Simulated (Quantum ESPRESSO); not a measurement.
Si: geometry relaxation

Si (P-1, 2 atoms in the cell), computed with Kohn-Sham DFT of a periodic cell, PBE with D3(BJ), PseudoDojo 0.4 SR PBE stringent, no spin polarisation (Quantum ESPRESSO 7.5).

The structure derives from a Materials Project entry.

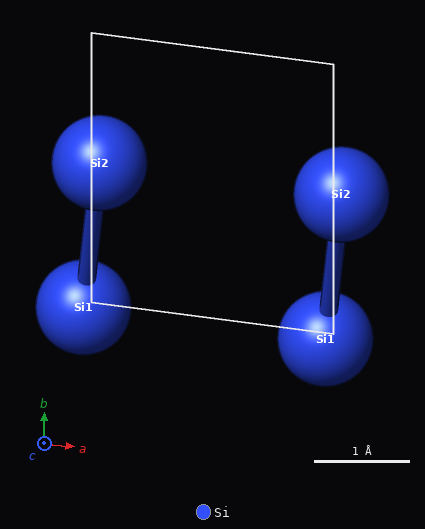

The input geometry (ball-and-stick view of the cell of the calculation, along the c axis; atoms are numbered from 1 in the order of the input). An atom can appear more than once, as a periodic image.

**Input**
```python
import numpy as np
from ase.calculators.espresso import Espresso, EspressoProfile
from ase.io import read

atoms = read('POSCAR')

input_data = {
    'control': {'calculation': 'scf', 'prefix': 'pwscf', 'outdir': './tmp', 'tprnfor': True, 'tstress': True, 'disk_io': 'low'},
    'system': {'ecutwfc': 36.0, 'nbnd': 9, 'occupations': 'smearing', 'smearing': 'fd', 'degauss': 0.00999582, 'vdw_corr': 'grimme-d3', 'dftd3_version': 4},
    'electrons': {'conv_thr': 4e-10, 'electron_maxstep': 120, 'mixing_beta': 0.5},
}
pseudopotentials = {'Si': 'Si.upf'}
profile = EspressoProfile(command='pw.x', pseudo_dir='pseudo')
dft = Espresso(profile=profile, input_data=input_data, pseudopotentials=pseudopotentials, kpts=(10, 9, 6), koffset=(1, 1, 1))
atoms.calc = dft

from ase.optimize import LBFGS
done = LBFGS(atoms, trajectory='opt.traj').run(fmax=0.02, steps=30)
print('converged', done)
print(f'energy {atoms.get_potential_energy():.8f} eV')
print('forces (eV/A)')
print(np.round(atoms.get_forces(), 6))
print('stress (eV/A^3, Voigt)')
print(np.round(atoms.get_stress(), 8))
print(f'Fermi level {dft.get_fermi_level():.4f} eV')
```

**File POSCAR**
```
Si
1.0
   -0.1436334000     -0.2337244800      2.5955116700
    2.8539932400     -0.1987167300     -0.1526128900
   -0.3441874700      4.6079786100     -0.4301308600
Si
2
Direct
    0.9669815000      0.9785314700      0.0148158000
    0.0330185000      0.5214685300      0.4851842000
```

Machine: 1 thread of Intel Xeon (Sapphire Rapids), 16 GiB of memory available, shared host.

Command:
```bash
OMP_NUM_THREADS=1 python run.py
```

**Output**
```
Step          Energy          fmax
LBFGS:    0     -229.979181        0.474210
LBFGS:    1     -229.985241        0.420605
LBFGS:    2     -230.008275        0.082110
LBFGS:    3     -230.008488        0.083793
LBFGS:    4     -230.010770        0.123069
LBFGS:    5     -230.014585        0.176875
LBFGS:    6     -230.017736        0.140583
LBFGS:    7     -230.019415        0.086395
LBFGS:    8     -230.020146        0.034150
LBFGS:    9     -230.020184        0.033526
LBFGS:   10     -230.020375        0.032240
LBFGS:   11     -230.020799        0.031643
LBFGS:   12     -230.021483        0.030798
LBFGS:   13     -230.022238        0.024302
LBFGS:   14     -230.022624        0.011128
converged True
energy -230.02262409 eV
forces (eV/A)
[[-0.008217 -0.006248  0.004158]
 [ 0.008217  0.006248 -0.004158]]
stress (eV/A^3, Voigt)
[ 0.07144368  0.04815186  0.05315582 -0.01638911 -0.01807301 -0.00495621]
Fermi level 8.5770 eV
```

**Trajectory as extended XYZ (Å, eV, eV/Å), 15 frames, from step=0 to step=14**
```
2
Lattice="-0.1436 -0.2337 2.5955 2.8540 -0.1987 -0.1526 -0.3442 4.6080 -0.4301" Properties=species:S:1:pos:R:3:forces:R:3 step=0 energy=-229.97918
Si    2.6487   -0.3522    2.3541   -0.2489  -0.4008   0.0477
Si    1.3165    2.1244   -0.2026    0.2489   0.4008  -0.0477
2
Lattice="-0.1436 -0.2337 2.5955 2.8540 -0.1987 -0.1526 -0.3442 4.6080 -0.4301" Properties=species:S:1:pos:R:3:forces:R:3 step=1 energy=-229.98524
Si    2.6452   -0.3579    2.3548   -0.2260  -0.3519   0.0449
Si    1.3201    2.1301   -0.2033    0.2260   0.3519  -0.0449
2
Lattice="-0.1436 -0.2337 2.5955 2.8540 -0.1987 -0.1526 -0.3442 4.6080 -0.4301" Properties=species:S:1:pos:R:3:forces:R:3 step=2 energy=-230.00827
Si    2.6166   -0.4024    2.3605   -0.0720   0.0357   0.0169
Si    1.3487    2.1746   -0.2089    0.0720  -0.0357  -0.0169
2
Lattice="-0.1436 -0.2337 2.5955 2.8540 -0.1987 -0.1526 -0.3442 4.6080 -0.4301" Properties=species:S:1:pos:R:3:forces:R:3 step=3 energy=-230.00849
Si    2.6147   -0.4031    2.3609   -0.0683   0.0460   0.0153
Si    1.3505    2.1753   -0.2093    0.0683  -0.0460  -0.0153
2
Lattice="-0.1436 -0.2337 2.5955 2.8540 -0.1987 -0.1526 -0.3442 4.6080 -0.4301" Properties=species:S:1:pos:R:3:forces:R:3 step=4 energy=-230.01077
Si    2.5931   -0.4044    2.3656   -0.0433   0.1152  -0.0003
Si    1.3721    2.1766   -0.2141    0.0433  -0.1152   0.0003
2
Lattice="-0.1436 -0.2337 2.5955 2.8540 -0.1987 -0.1526 -0.3442 4.6080 -0.4301" Properties=species:S:1:pos:R:3:forces:R:3 step=5 energy=-230.01459
Si    2.5510   -0.3985    2.3748   -0.0098   0.1746  -0.0266
Si    1.4143    2.1707   -0.2232    0.0098  -0.1746   0.0266
2
Lattice="-0.1436 -0.2337 2.5955 2.8540 -0.1987 -0.1526 -0.3442 4.6080 -0.4301" Properties=species:S:1:pos:R:3:forces:R:3 step=6 energy=-230.01774
Si    2.4932   -0.3808    2.3869    0.0394   0.1241  -0.0530
Si    1.4721    2.1530   -0.2353   -0.0394  -0.1241   0.0530
2
Lattice="-0.1436 -0.2337 2.5955 2.8540 -0.1987 -0.1526 -0.3442 4.6080 -0.4301" Properties=species:S:1:pos:R:3:forces:R:3 step=7 energy=-230.01942
Si    2.5088   -0.3782    2.3831    0.0113   0.0750  -0.0413
Si    1.4564    2.1503   -0.2316   -0.0113  -0.0750   0.0413
2
Lattice="-0.1436 -0.2337 2.5955 2.8540 -0.1987 -0.1526 -0.3442 4.6080 -0.4301" Properties=species:S:1:pos:R:3:forces:R:3 step=8 energy=-230.02015
Si    2.5130   -0.3701    2.3813   -0.0056  -0.0032  -0.0335
Si    1.4523    2.1423   -0.2297    0.0056   0.0032   0.0335
2
Lattice="-0.1436 -0.2337 2.5955 2.8540 -0.1987 -0.1526 -0.3442 4.6080 -0.4301" Properties=species:S:1:pos:R:3:forces:R:3 step=9 energy=-230.02018
Si    2.5147   -0.3704    2.3803   -0.0083  -0.0032  -0.0323
Si    1.4506    2.1426   -0.2288    0.0083   0.0032   0.0323
2
Lattice="-0.1436 -0.2337 2.5955 2.8540 -0.1987 -0.1526 -0.3442 4.6080 -0.4301" Properties=species:S:1:pos:R:3:forces:R:3 step=10 energy=-230.02038
Si    2.5185   -0.3711    2.3757   -0.0155  -0.0046  -0.0279
Si    1.4467    2.1433   -0.2242    0.0155   0.0046   0.0279
2
Lattice="-0.1436 -0.2337 2.5955 2.8540 -0.1987 -0.1526 -0.3442 4.6080 -0.4301" Properties=species:S:1:pos:R:3:forces:R:3 step=11 energy=-230.02080
Si    2.5217   -0.3721    2.3643   -0.0243  -0.0058  -0.0194
Si    1.4435    2.1442   -0.2128    0.0243   0.0058   0.0194
2
Lattice="-0.1436 -0.2337 2.5955 2.8540 -0.1987 -0.1526 -0.3442 4.6080 -0.4301" Properties=species:S:1:pos:R:3:forces:R:3 step=12 energy=-230.02148
Si    2.5193   -0.3730    2.3441   -0.0295  -0.0051  -0.0073
Si    1.4460    2.1452   -0.1925    0.0295   0.0051   0.0073
2
Lattice="-0.1436 -0.2337 2.5955 2.8540 -0.1987 -0.1526 -0.3442 4.6080 -0.4301" Properties=species:S:1:pos:R:3:forces:R:3 step=13 energy=-230.02224
Si    2.5070   -0.3728    2.3201   -0.0237  -0.0047   0.0030
Si    1.4583    2.1450   -0.1686    0.0237   0.0047  -0.0030
2
Lattice="-0.1436 -0.2337 2.5955 2.8540 -0.1987 -0.1526 -0.3442 4.6080 -0.4301" Properties=species:S:1:pos:R:3:forces:R:3 step=14 energy=-230.02262
Si    2.4918   -0.3720    2.3076   -0.0082  -0.0062   0.0042
Si    1.4735    2.1442   -0.1561    0.0082   0.0062  -0.0042
```

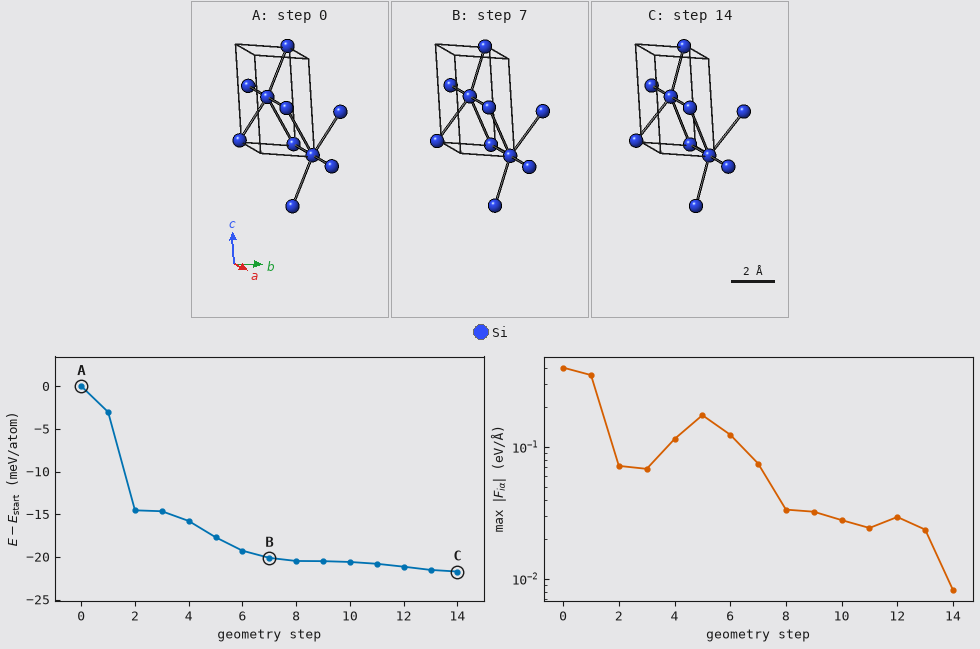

Frames of the relaxation (ball-and-stick view of the cell of the calculation, seen slightly off an axis) above the curves, on which the letters mark them (steps are counted from 0).

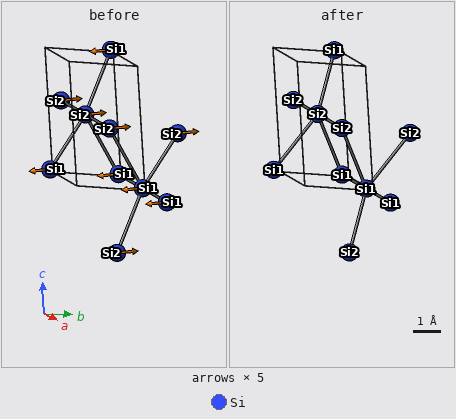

Before (left) and after (right) the relaxation, at one scale (ball-and-stick view of the cell of the calculation, seen slightly off an axis). The orange arrows give the displacements, magnified 5 times. After 14 geometry steps the energy has fallen by 21.7 meV per atom. Largest force component: 0.4 eV/Å at the start, 0.0082 eV/Å at the end. The largest moves, 0.16 Å, are those of Si1 and Si2. The cell stays as it was. Among the contacts that change: Si1–Si2 2.468 → 2.684 Å. Among the angles that change: Si2–Si1–Si2 168.8° → 156.9°, Si2–Si1–Si2 120.4° → 131.3°, Si1–Si1–Si2 106.1° → 108.7°. The space group stays P-1 (No. 2). (Atoms are counted from 1 in the order of the input.)

**Summary**

| quantity | value |
| --- | --- |
| outcome | converged |
| space group (tolerance 0.01 Å) | P-1 (2) |
| electrons treated | 8 |
| free energy | −230.0226 eV |
| Fermi energy | 8.577 eV |
| gap on the k-point mesh | none (metallic) |
| pressure | −9.23 GPa |
| final volume | 33.54 Å³ |
| largest force (length of the vector) at the end | 0.011 eV/Å |
| final cell | a = 2.610 Å, b = 2.865 Å, c = 4.641 Å, α = 97.92°, β = 100.20°, γ = 95.83° |
| wall time | 5 min |
| peak memory | 0.08 GiB |

Settings noted for this run: smearing set to fermi-dirac (from gaussian); width set to 0.136 (from 0.1); kshift set to [1, 1, 1]. The cell is under a tension of 9.2 GPa at this level, so it is not at its volume of zero pressure.
